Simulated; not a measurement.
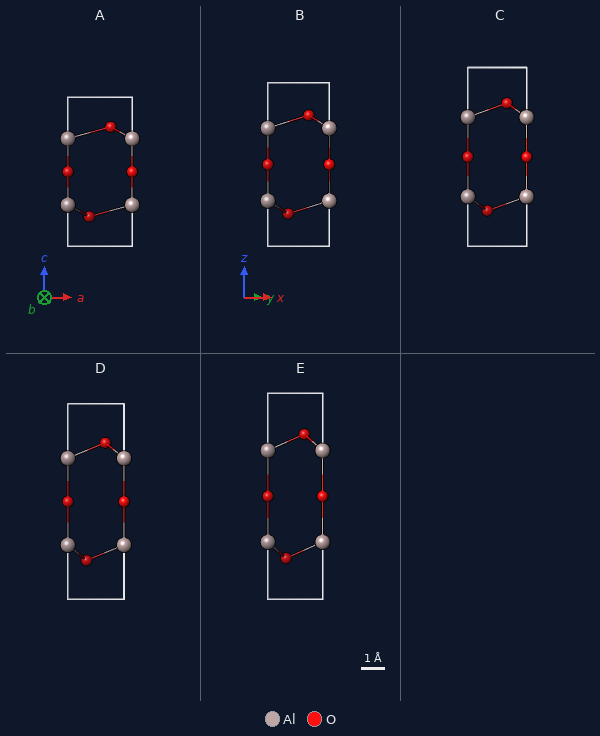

A scan of solid Al2O3 (P-3m1) along one coordinate. x, y and z are the Cartesian axes of the input. The picture is a ball-and-stick view of the cell of the calculation, seen along the b axis.

The calculation used DFT r2SCAN, scalar-relativistic, plane waves, PAW. (plane-wave cutoff 500 eV; k-point mesh 12 × 12 × 4; occupations gaussian; smearing width 0.05 eV; no spin polarisation). Energies (free energies at the smearing named) are counted from the cell as listed in its source, which wasn't relaxed.

Which coordinate changes from frame to frame?

Answer. The ratio of the cell's length along z to its lengths across, counted as 1 for the reference, is changed at fixed volume (a c/a path), with the atoms kept at their fractional coordinates. In the frames the relative ratio is 0.80 (A), 0.92 (B), 1.05 (C), 1.20 (D), 1.30 (E). Their energies are 679 meV/atom, 83 meV/atom, 29 meV/atom, 356 meV/atom, 689 meV/atom.

Limits of the set-up: without a dispersion correction the spacing of layers or molecules that only dispersion holds together is unreliable.

Run times: 9 of the runs behind this (r2SCAN single point; inputs of 5 atoms) took 5.3 to 11 s of wall time each (median 7.3 s), on one thread of virtual AMD Turin (Zen 5). Launch command: `dft run input.yaml --threads 1 --pin off --max-ram 2560MiB --backend cpu --events-out ev --progress --plain --runs-dir out`. The hosts were shared, and the program was a development build.
